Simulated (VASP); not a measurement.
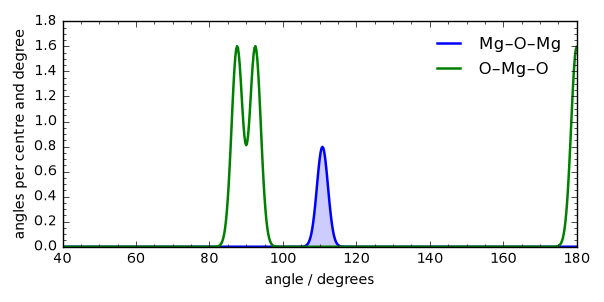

Bond-angle distributions computed from the structure of MgO₂; each angle is a Gaussian of σ = 1.5°. Bonds counted: Mg–O up to 2.53 Å. Basis of the simulation: a cell listed in the Materials Project, as set up for an electronic-structure calculation.

Question: Where do the angles cluster?

Answer: Mg–O–Mg: 111° (3 per centre)
O–Mg–O: 88° (6 per centre); 92° (6 per centre); 180° (3 per centre)

Question: What coordination geometry do the angles point to, counting the bonds named above alone?

Answer: Mg has 6 O neighbours in an octahedral arrangement (distorted).

The structure has space group Pa-3 (No. 205); other forms of this composition would give other results.

Timing: the PBEsol single point behind this (12 atoms in its input) took 31 s on 4 MPI ranks of Intel Xeon Platinum 8375C (Ice Lake). The command was `mpirun -np 4 vasp_std > vasp.out`. The host was shared, so the time is rough.
